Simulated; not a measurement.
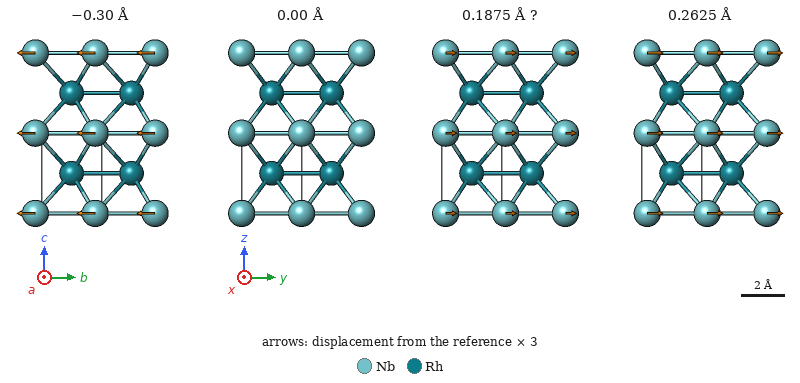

A scan of a crystal of NbRh (P4/mmm): the whole Nb sublattice is shifted rigidly, along Cartesian [0 1 0], all else fixed. The picture is a ball-and-stick view of the cell of the calculation, repeated 3 × 2 × 2 with one cell outlined, seen along the a axis. Orange arrows: displacements from the reference.

The calculation used DFT PBEsol, scalar-relativistic, plane waves, PAW. Set-up: plane-wave cutoff 420 eV; k-point mesh 16 × 16 × 12; occupations gaussian; smearing width 0.15 eV; no spin polarisation. Energies (free energies at the smearing named) are counted from the cell as listed in its source, which wasn't relaxed.

| displacement (Å) | E − E(ref) (meV/cell) |
| --- | --- |
| −0.3000 | 195.9 |
| −0.1500 | 48.7 |
| 0.0000 | 0.0 |
| 0.0375 | 3.0 |
| 0.0750 | 12.1 |
| 0.1125 | 27.3 |
| 0.1875 | ? |
| 0.2250 | 110.0 |
| 0.2625 | 149.9 |

Question: One row is withheld. What is its energy?

Answer: A straight line between the two neighbours gives 82.4 meV/cell. A cubic through the four nearest rows (0.0750, 0.1125, 0.2250, 0.2625) gives, with Lagrange weights, (−0.2000)(12.1) + (0.5000)(27.3) + (1.0000)(110.0) + (−0.3000)(149.9) = 76.3 meV/cell. The calculation gives 76.3 meV/cell, so the cubic is right to the digits shown and the straight line 6.1 meV/cell too high, as the curve bends upwards here.

The whole profile:

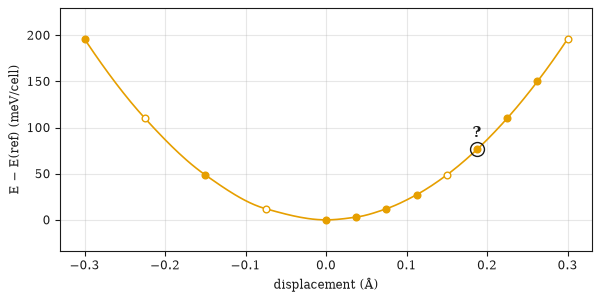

Timing: 9 of the runs behind this (PBEsol single point; inputs of 2 atoms) took 7.9 to 23 s of wall time each (median 16 s), on one thread of Intel Xeon Platinum 8488C (Sapphire Rapids). Launch command: `dft run input.yaml --threads 1 --pin off --max-ram 2560MiB --backend cpu --events-out ev --progress --plain --runs-dir out`. The hosts were shared, and the program was a development build.
